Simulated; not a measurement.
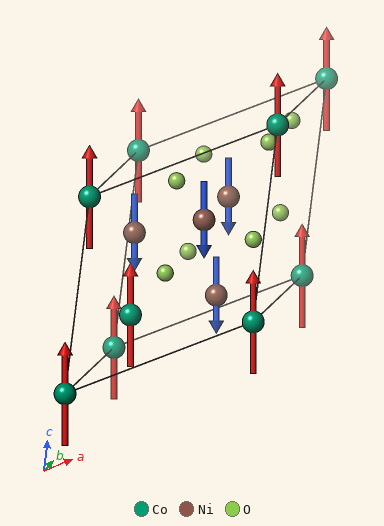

View slightly off an axis, drawn as a spheres-only model. The frame is the simulation cell; atoms at its boundary are shown with their periodic copies. Arrows are the site magnetic moments above 0.25 μB (those induced on non-metal atoms are left out); longer means larger, and red and blue are up and down (without spin-orbit coupling the axis itself is arbitrary).

This is the state reached for CoNi₂O₄. Level of theory and settings: DFT PBE, scalar-relativistic, plane waves, PAW, a 420 eV plane-wave basis, k-points on an 8×8×8 grid, Gaussian smearing of 0.1 eV, collinear spins.

Question: What do the arrows say about the order?

Answer: Ferrimagnetic (within this cell). Site moments: 2 Co +2.3 μB and 4 Ni −0.9 μB. The net spin moment of the whole cell is 2.0 μB, including what lies between the atoms and on sites without an arrow.

The cell started as a structure listed in the Materials Project. Earlier steps of the study may have refined or changed the cell and positions. The program was used for an electronic-structure calculation on it.

Run time: the run behind this (14 atoms in its input, 3 SCF iterations) took 77 s of wall time on 4 threads of Arm Neoverse V1, with a peak memory of 1.3 GiB. The host was shared, so the time is rough. The program was a development build.
